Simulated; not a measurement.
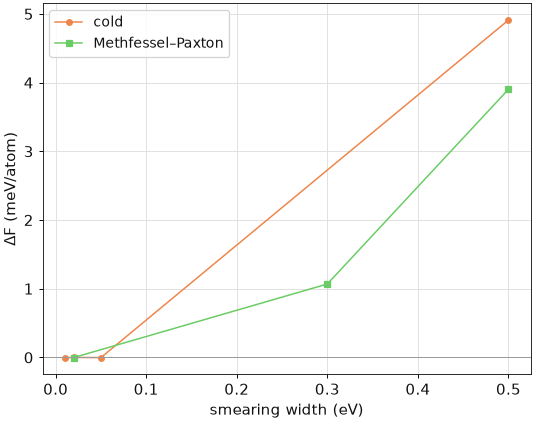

Free energy against smearing width for several smearing schemes.
The run: Al$_{2}$Ru (I4/mmm, 3 atoms in the cell), by the program, DFT PBE, scalar-relativistic, plane waves, PAW; cutoff 420 eV, 18×18×18 k-mesh.
ΔF is counted from the tetrahedron result.

Question: How far does each scheme shift the free energy at its largest width?

Answer: Cold smearing: 4.9 meV/atom at 0.5 eV. Methfessel–Paxton smearing: 3.9 meV/atom at 0.5 eV.

Timing: 8 timed runs behind this (PBE single point; inputs of 3 atoms) needed 11 to 19 s of wall time each (median 14 s), on one thread of Intel Xeon at 2.7 GHz. The hosts were shared with other jobs. The program was a development build.
